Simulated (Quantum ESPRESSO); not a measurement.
Run report: TaS₂, projected density-of-states run (part 2 of 2)

Continued. System: TaS₂ (P-3m1, 3 atoms in the cell). Method: Kohn-Sham DFT of a periodic cell, PBE, DFT+U, SPMS 1.0 PBE, spin-polarised (Quantum ESPRESSO 7.5); cutoff 707.5 eV, 3×3×2 k-mesh, Gaussian smearing of 0.05 eV, collinear spins. The structure derives from an entry of the Crystallography Open Database.

Geometry of the input (Å; fractional positions):
```
3.3500  0.0000  0.0000
-1.6750  2.9012  0.0000
0.0000  0.0000  5.8600
Ta 0.0000  0.0000  0.0000
S  0.3333  0.6667  0.2500
S  0.6667  0.3333  0.7500
```

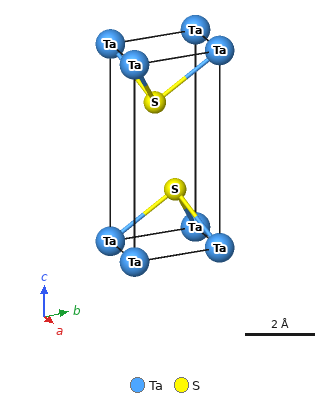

*The structure as given in the input (ball-and-stick view of the cell of the calculation, seen slightly off an axis).*

**What the program printed, continued**
```
     total energy              =    -174.93342742 Ry
     estimated scf accuracy    <       0.00005730 Ry

     total magnetization       =     0.89 Bohr mag/cell
     absolute magnetization    =     1.13 Bohr mag/cell

     iteration #  7     ecut=    52.00 Ry     beta= 0.30
     Davidson diagonalization with overlap
     ethr =  2.29E-07,  avg # of iterations =  2.0

     total energy              =    -174.93345728 Ry
     estimated scf accuracy    <       0.00000830 Ry

     total magnetization       =     0.89 Bohr mag/cell
     absolute magnetization    =     1.14 Bohr mag/cell

     iteration #  8     ecut=    52.00 Ry     beta= 0.30
     Davidson diagonalization with overlap
     ethr =  3.32E-08,  avg # of iterations =  2.1

     total energy              =    -174.93346057 Ry
     estimated scf accuracy    <       0.00000698 Ry

     total magnetization       =     0.89 Bohr mag/cell
     absolute magnetization    =     1.14 Bohr mag/cell

     iteration #  9     ecut=    52.00 Ry     beta= 0.30
     Davidson diagonalization with overlap
     ethr =  2.79E-08,  avg # of iterations =  2.0

     total energy              =    -174.93346400 Ry
     estimated scf accuracy    <       0.00000024 Ry

     total magnetization       =     0.89 Bohr mag/cell
     absolute magnetization    =     1.14 Bohr mag/cell

     iteration # 10     ecut=    52.00 Ry     beta= 0.30
     Davidson diagonalization with overlap
     ethr =  9.46E-10,  avg # of iterations =  2.8

     Magnetic moment per site  (integrated on atomic sphere of radius R)
     atom   1 (R=0.299)  charge=  9.4589  magn=  0.5111
     atom   2 (R=0.299)  charge=  4.3006  magn= -0.0368
     atom   3 (R=0.299)  charge=  4.3006  magn= -0.0368

     End of self-consistent calculation

     =================== HUBBARD OCCUPATIONS ===================
     ------------------------ ATOM    1 ------------------------
     Tr[ns(  1)] (up, down, total) =   2.35933  1.38859  3.74792
     Atomic magnetic moment for atom   1 =   0.97074
     SPIN  1
     eigenvalues:
       0.403  0.415  0.415  0.564  0.564
     eigenvectors (columns):
       1.000  0.000 -0.000 -0.000  0.000
      -0.000  0.242  0.335 -0.909  0.051
      -0.000  0.335 -0.242  0.051  0.909
      -0.000  0.738 -0.534 -0.023 -0.413
      -0.000  0.534  0.738  0.413 -0.023
     occupation matrix ns (before diag.):
       0.403  0.000  0.000  0.000  0.000
       0.000  0.538  0.000 -0.000 -0.056
       0.000  0.000  0.538 -0.056  0.000
       0.000 -0.000 -0.056  0.440 -0.000
       0.000 -0.056  0.000 -0.000  0.440
     SPIN  2
     eigenvalues:
       0.180  0.189  0.189  0.416  0.416
     eigenvectors (columns):
       1.000 -0.000  0.000 -0.000  0.000
       0.000  0.375 -0.520 -0.619 -0.454
      -0.000  0.520  0.375 -0.454  0.619
      -0.000 -0.622 -0.449 -0.379  0.517
      -0.000 -0.449  0.622 -0.517 -0.379
     occupation matrix ns (before diag.):
       0.180  0.000  0.000  0.000  0.000
       0.000  0.322  0.000 -0.000  0.111
       0.000  0.000  0.322  0.111  0.000
       0.000 -0.000  0.111  0.282 -0.000
       0.000  0.111  0.000 -0.000  0.282

     Number of occupied Hubbard levels =    3.7479

 ------ SPIN UP ------------

          k = 0.0000 0.0000 0.0000 (  2443 PWs)   bands (ev):

   -58.6135 -25.2218 -25.1017 -25.1017  -4.5099  -2.3412   3.6392   6.4046
     6.4046   9.3456   9.8348   9.8348   9.9397   9.9397  10.7249  14.7605
    14.7605  15.5977  16.0757  19.4226  19.4226  22.1428

          k = 0.0000 0.0000-0.2858 (  2474 PWs)   bands (ev):

   -58.6134 -25.2219 -25.1017 -25.1017  -4.2515  -2.8384   4.8715   6.4315
     6.4315   7.1218   9.8047   9.8047   9.8121   9.8121  11.6805  15.1699
    15.1699  15.8176  17.6342  19.6063  19.6063  20.2131

          k = 0.0000 0.3849 0.0000 (  2434 PWs)   bands (ev):

   -58.6039 -25.3263 -25.1787 -25.1537  -3.0956  -2.3413   4.4787   5.4944
     5.8182   6.5472   8.0594   8.2759   9.5970  12.1408  12.5770  15.2756
    15.5177  17.0041  17.3190  18.9718  20.6136  20.8168

          k = 0.0000 0.3849-0.2858 (  2432 PWs)   bands (ev):

   -58.6038 -25.3263 -25.1788 -25.1537  -2.9655  -2.4895   4.3471   5.1328
     6.4564   6.5513   8.1620   8.4337   9.3607  12.2383  12.8601  14.8433
    15.0309  16.3800  16.5980  19.2279  21.7612  21.7803

          k = 0.3333 0.5774 0.0000 (  2433 PWs)   bands (ev):

   -58.5994 -25.3076 -25.3076 -25.1572  -2.2081  -2.2081   4.7464   4.8990
     4.8990   6.8197   6.8197   7.4550  11.6280  12.3395  12.3395  14.6812
    14.6812  16.2410  19.8461  19.8461  20.8667  21.2949

          k = 0.3333 0.5774-0.2858 (  2448 PWs)   bands (ev):

   -58.5994 -25.3075 -25.3075 -25.1573  -2.2162  -2.2162   4.8299   4.8299
     5.0524   6.8650   7.0929   7.0929  11.6642  11.6642  11.6960  15.6126
    15.6126  18.1870  18.5949  18.6199  18.6199  21.5151

 ------ SPIN DOWN ----------

          k = 0.0000 0.0000 0.0000 (  2443 PWs)   bands (ev):

   -58.3204 -24.6918 -24.6780 -24.6780  -4.4493  -2.3746   4.0575   6.6134
     6.6134   9.3389   9.8835   9.8835  11.9569  12.0426  12.0426  14.8937
    14.8937  15.9793  16.4140  19.6349  19.6349  22.2853

          k = 0.0000 0.0000-0.2858 (  2474 PWs)   bands (ev):

   -58.3201 -24.6919 -24.6779 -24.6779  -4.1836  -2.8624   5.4142   6.6429
     6.6429   7.1218   9.7474   9.7474  12.0104  12.0104  12.9052  15.3077
    15.3077  16.2290  17.8970  19.8326  19.8326  20.2930

          k = 0.0000 0.3849 0.0000 (  2434 PWs)   bands (ev):

   -58.3119 -24.9004 -24.7291 -24.6473  -3.0781  -2.3317   5.0760   5.7515
     6.0285   6.8668   8.2053   8.5236  11.1007  13.7163  13.8551  15.7435
    15.7882  17.1852  17.6881  19.2178  20.7996  21.0954

          k = 0.0000 0.3849-0.2858 (  2432 PWs)   bands (ev):

   -58.3119 -24.9002 -24.7291 -24.6474  -2.9419  -2.4754   4.8409   5.3224
     6.7801   6.9793   8.2381   8.6817  10.9153  13.8150  13.8233  15.3077
    15.5508  16.6991  16.8937  19.5121  22.0437  22.0696

          k = 0.3333 0.5774 0.0000 (  2433 PWs)   bands (ev):

   -58.3083 -24.8796 -24.8796 -24.6260  -2.2224  -2.2224   5.0584   5.5057
     5.5057   7.0419   7.0419   7.5226  12.9625  13.7429  13.7429  15.0354
    15.0354  16.6193  20.3055  20.3055  20.9947  21.4717

          k = 0.3333 0.5774-0.2858 (  2448 PWs)   bands (ev):

   -58.3083 -24.8796 -24.8796 -24.6260  -2.2258  -2.2258   5.3758   5.4559
     5.4559   6.9300   7.2160   7.2160  13.1089  13.1205  13.1205  15.8307
    15.8307  18.2193  18.9421  19.1799  19.1799  21.6287

     the Fermi energy is    10.8811 ev

!    total energy              =    -174.93346407 Ry
     estimated scf accuracy    <       0.00000010 Ry
     smearing contrib. (-TS)   =      -0.00021642 Ry
     internal energy E=F+TS    =    -174.93324765 Ry

     The total energy is F=E-TS. E is the sum of the following terms:
     one-electron contribution =     -63.53255712 Ry
     hartree contribution      =      41.30854968 Ry
     xc contribution           =     -42.32198541 Ry
     ewald contribution        =    -110.70438622 Ry
     Hubbard energy            =       0.31713142 Ry

     total magnetization       =     0.89 Bohr mag/cell
     absolute magnetization    =     1.14 Bohr mag/cell

     convergence has been achieved in  10 iterations

     Forces acting on atoms (cartesian axes, Ry/au):

     atom    1 type  1   force =     0.00000000    0.00000000    0.00000000
     atom    2 type  2   force =     0.00000000   -0.00000000    0.03854147
     atom    3 type  2   force =     0.00000000    0.00000000   -0.03854147

     Total force =     0.054506     Total SCF correction =     0.000397

     Computing stress (Cartesian axis) and pressure

          total   stress  (Ry/bohr**3)                   (kbar)     P=      140.20
   0.00104238  -0.00000000   0.00000000          153.34       -0.00        0.00
   0.00000000   0.00104238   0.00000000            0.00      153.34        0.00
   0.00000000   0.00000000   0.00077433            0.00        0.00      113.91

=------------------------------------------------------------------------------=
   JOB DONE.
=------------------------------------------------------------------------------=
```

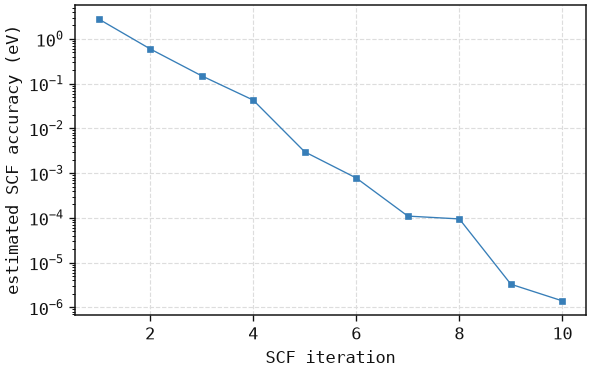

*Convergence of the self-consistent field: estimated SCF accuracy against the iteration.*

The field takes 10 iterations in all.

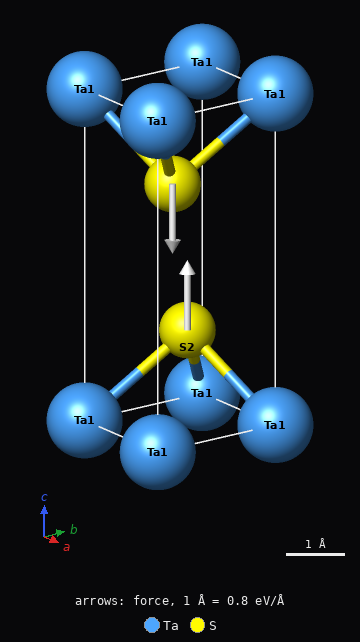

*Forces on the atoms as white arrows (ball-and-stick view of the cell of the calculation, seen slightly off an axis; atoms are numbered from 1 in the order of the input).*

The largest act on S2, S3 (0.99 eV/Å). 

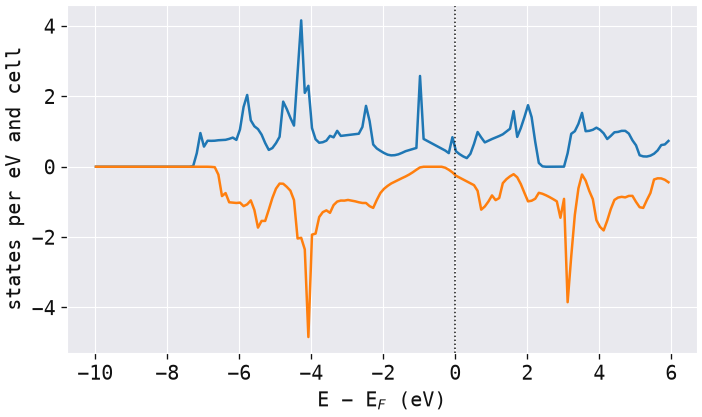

*Density of states from the levels on the mesh of the run, whose fine structure reflects that mesh, with energies from the Fermi level of the run (spin down drawn downwards).*

At the top of the window the curve may fall because the computed bands end.

**Results in brief**

- outcome: converged
- space group (tolerance 0.01 Å): P-3m1 (164)
- electrons treated: 25
- free energy: −2380.0910 eV
- Fermi energy: 10.881 eV
- gap on the k-point mesh: none (metallic)
- net moment of the cell: 0.89 μB
- integrated absolute moment: 1.14 μB
- pressure: 14.02 GPa
- largest force (length of the vector): 0.991 eV/Å
- hardware: 1 thread of Arm Neoverse V1, 24 GiB of memory available, shared host
- wall time: 29 s
- peak memory: 0.07 GiB

Points of doubt noted for this run: coarse mesh. Spin–orbit coupling is left out, which matters for Ta. The k-point mesh may be coarse for a cell of this size, so the results may not be converged.
